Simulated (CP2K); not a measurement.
## FeO: 6 runs along one coordinate

System: FeO (R-3m, 2 atoms in the cell).
Method: Kohn-Sham DFT of a periodic cell, PBEsol, GTH-PBE with UZH-TZVP basis, spin-polarised (CP2K 2026.2).

The 6 runs differ only in the geometry, by an even scaling of the cell at fixed fractional positions. The structure derives from an entry of the Crystallography Open Database.

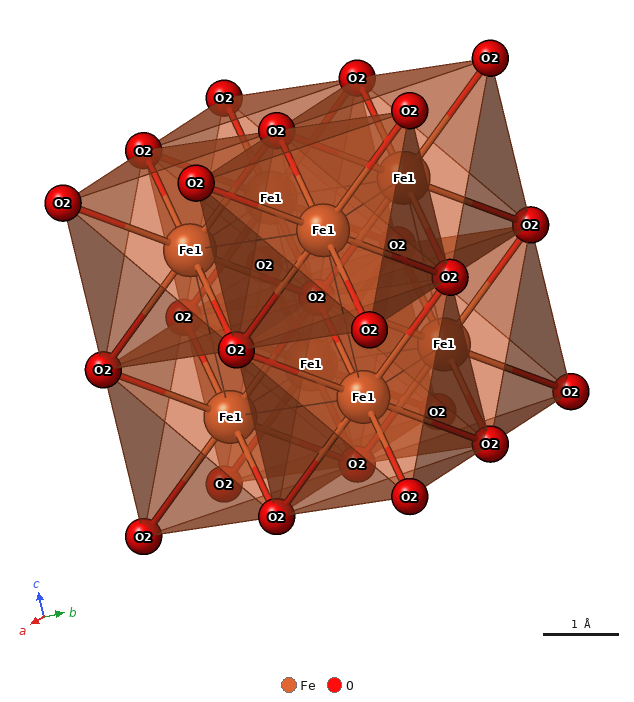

Figure 1. The structure of run 4 (polyhedral view of the reduced cell, seen slightly off an axis; polyhedra are completed across the faces of the cell; atoms are numbered from 1 in the order of the input). An atom can appear more than once, as a periodic image.

**Input of run 4**
```
&GLOBAL
  PROJECT feo_eos
  RUN_TYPE ENERGY_FORCE
  PRINT_LEVEL LOW
&END GLOBAL
&FORCE_EVAL
  METHOD QS
  STRESS_TENSOR ANALYTICAL
  &DFT
    BASIS_SET_FILE_NAME BASIS_MOLOPT_UZH
    POTENTIAL_FILE_NAME POTENTIAL_UZH
    UKS T
    MULTIPLICITY 5
    WFN_RESTART_FILE_NAME previous-RESTART.kp
    &MGRID
      CUTOFF 600
      REL_CUTOFF 60
      NGRIDS 4
    &END MGRID
    &QS
      METHOD GPW
      EPS_DEFAULT 1.0E-10
    &END QS
    &KPOINTS
      SCHEME MONKHORST-PACK 11 11 11
      GAMMA_CENTERED T
      SYMMETRY T
      SYMMETRY_BACKEND SPGLIB
    &END KPOINTS
    &SCF
      SCF_GUESS RESTART
      EPS_SCF 1.0E-6
      MAX_SCF 150
      ADDED_MOS 13 17
      CHOLESKY OFF
      EPS_EIGVAL 1.0E-7
      &DIAGONALIZATION ON
        ALGORITHM STANDARD
      &END DIAGONALIZATION
      &MIXING ON
        METHOD PULAY_MIXING
        ALPHA 0.4
        BETA 1.5
        NBUFFER 6
      &END MIXING
      &SMEAR ON
        METHOD FERMI_DIRAC
        ELECTRONIC_TEMPERATURE [K] 580.226
      &END SMEAR
    &END SCF
    &XC
      &XC_FUNCTIONAL
        &PBE
          PARAMETRIZATION PBESOL
        &END PBE
      &END XC_FUNCTIONAL
    &END XC
    &PRINT
      &KPOINTS ON
      &END KPOINTS
      &MULLIKEN ON
      &END MULLIKEN
      &MO ON
        ENERGIES T
        OCCUPATION_NUMBERS T
        &EACH
          QS_SCF 0
        &END EACH
        ADD_LAST NUMERIC
      &END MO
    &END PRINT
  &END DFT
  &SUBSYS
    &CELL
      A 3.0901883621 0.0000000000 0.0000000000
      B 1.5773531598 2.6572958289 0.0000000000
      C 1.5773531598 0.8980089309 2.5009600322
      PERIODIC XYZ
    &END CELL
    &COORD
      SCALED
      Fe  0.0000000000 0.0000000000 0.0000000000
      O   0.5000000000 0.5000000000 0.5000000000
    &END COORD
    &KIND Fe
      BASIS_SET TZVP-MOLOPT-PBE-GTH-q16
      POTENTIAL GTH-PBE-q16
      MAGNETIZATION 3.0
    &END KIND
    &KIND O
      BASIS_SET TZVP-MOLOPT-PBE-GTH-q6
      POTENTIAL GTH-PBE-q6
    &END KIND
    &PRINT
      &ATOMIC_COORDINATES ON
      &END ATOMIC_COORDINATES
      &CELL ON
      &END CELL
    &END PRINT
  &END SUBSYS
  &PRINT
    &FORCES ON
    &END FORCES
    &STRESS_TENSOR ON
    &END STRESS_TENSOR
  &END PRINT
&END FORCE_EVAL
```

Command:
```bash
OMP_NUM_THREADS=1 cp2k.psmp -i feo_eos.inp -o feo_eos.out
```

Run 3 differs from it as follows:
```diff
-      A 3.0901883621 0.0000000000 0.0000000000
-      B 1.5773531598 2.6572958289 0.0000000000
-      C 1.5773531598 0.8980089309 2.5009600322
+      A 3.0492538950 0.0000000000 0.0000000000
+      B 1.5564586047 2.6220957130 0.0000000000
+      C 1.5564586047 0.8861133723 2.4678308329
```

**Results, with one run withheld**

| run | volume per atom (Å³) | free energy per atom, from the lowest run given (meV) | pressure (GPa) |
| --- | --- | --- | --- |
| 1 | 9.463 | 1.64 | 3.60 |
| 2 | 9.664 | 0.00 | −0.91 |
| 3 | 9.866 | ? | ? |
| 4 | 10.268 | 24.99 | −11.73 |
| 5 | 10.470 | 41.54 | −14.54 |
| 6 | 10.671 | 60.60 | −16.97 |

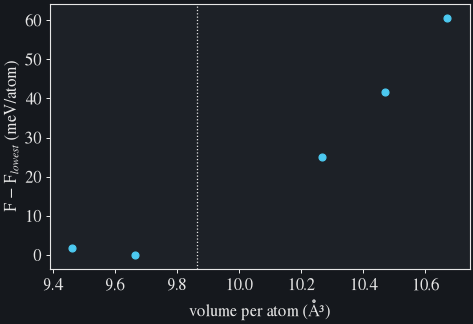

Figure 2. Free energy per atom of the runs given; the dotted line marks run 3.

Estimate the energy of run 3 from the others.

A cubic polynomial in V^(−2/3) (the Birch–Murnaghan form), fitted to the 5 runs given, misses them by at most 0.14 meV per atom. With x = V^(−2/3) − 0.21417 Å⁻², it reads F = 13.625 − 3936.5 x + 2.7152e+05 x² + 1.3508e+06 x³ (meV per atom). At run 3 it gives 3.81 meV per atom, and the run itself gives 3.72. The slope of the fit gives a pressure −dF/dV of −5.05 GPa there, and the run prints −4.94 GPa. The two needn't agree exactly: the fit is approximate, and the printed stress is taken on a finite basis. The fit has its minimum at 9.621 Å³ per atom, where V d²F/dV² gives 217 GPa. Cell shape and fractional positions are held, so this is the stiffness under even scaling; the relaxed bulk modulus wasn't computed.

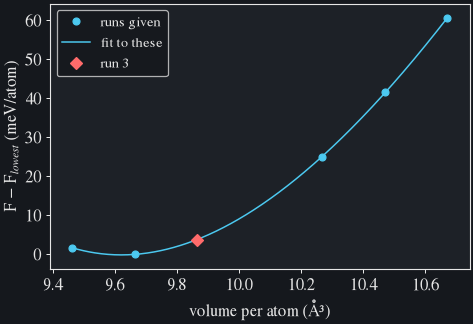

Figure 3. The fit and the withheld run.

**Some lines of the output (run 3)**
```
[...]
 CELL_REF| Volume [angstrom^3]:                                        19.731382
                        Smear method:                                FERMI_DIRAC
  Step     Update method      Time    Convergence         Total energy    Change
  Fermi energy:                                                 0.42859203811221
  Total energy:                                              -139.41028178798732
  Total energy (extrapolated to T->0):                       -139.41008174405965
 MO| E(Fermi):            0.428592 a.u.         11.662582 eV
 MO| Band gap:            0.279636 a.u.          7.609275 eV
 MO| Band gap:            0.290362 a.u.          7.901148 eV
 MO| Band gap:            0.096110 a.u.          2.615281 eV
 MO| Band gap:            0.291430 a.u.          7.930204 eV
 MO| Band gap:            0.110355 a.u.          3.002899 eV
 MO| Band gap:            0.298790 a.u.          8.130500 eV
 MO| Band gap:            0.101496 a.u.          2.761853 eV
```

Cost: 6 timed runs behind this (PBEsol single point; inputs of 2 atoms) took 2.2 to 3.9 min of wall time each (median 2.7 min), on one thread of Arm Neoverse V2. The hosts were shared, so the times are rough.
